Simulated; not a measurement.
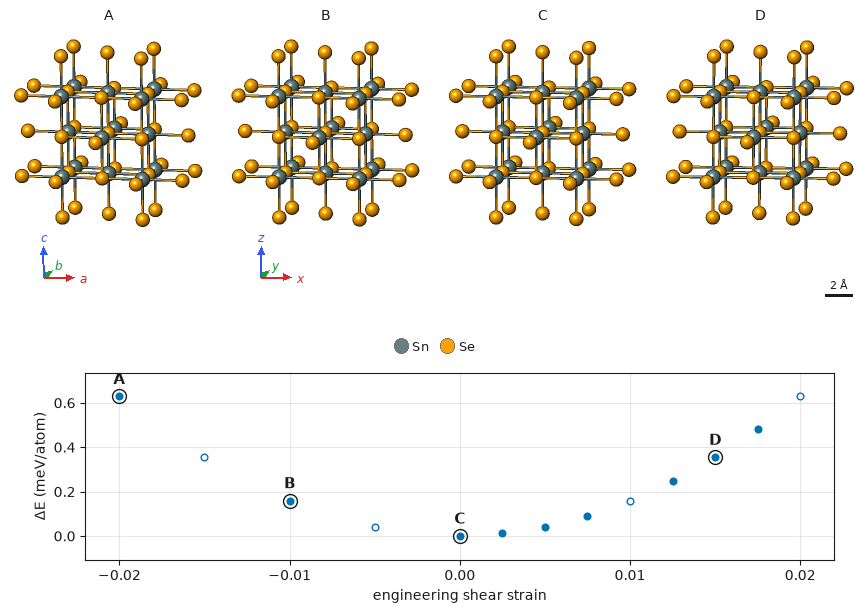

Energy scan for solid SnSe (Fm-3m), in which the cell is strained in shear in the xz plane, with the atoms kept at their fractional coordinates. x, y and z are the Cartesian axes of the input. The lettered frames are marked on the plot. Hollow markers are points alike by symmetry, not computed again. The picture is a ball-and-stick view of the conventional cell (4 times the calculation's cell), seen along the b axis, with a slight tilt. Lengths and directions refer to the drawn axes.

These are results of DFT LDA, scalar-relativistic, plane waves, PAW, not measurements. (plane-wave cutoff 420 eV; k-point mesh 8 × 8 × 8; occupations gaussian; smearing width 0.05 eV; no spin polarisation). Energies (free energies at the smearing named) are counted from the cell as listed in its source, which wasn't relaxed.

Q: Read off the main features of the energy profile.

A: The lowest computed point lies at the strain 0.00 (0.00 meV/atom). The end points stand at 0.63 meV/atom (−0.02) and 0.63 meV/atom (0.02). The unrelaxed reference is under a pressure of −3.4 GPa. The distortion takes the space group from Fm-3m to Immm. At the strain −0.02 the cell of the drawing goes β 90.0° → 91.1°.

Cost: 9 of the runs behind this (LDA single point; inputs of 2 atoms) took 1.6 to 18 s of wall time each (median 16 s), on one thread of Intel Xeon Platinum 8375C (Ice Lake) or Intel Xeon at 2.5 GHz (Skylake/Cascade Lake). The hosts were shared, so the times are rough. The program was a development build.
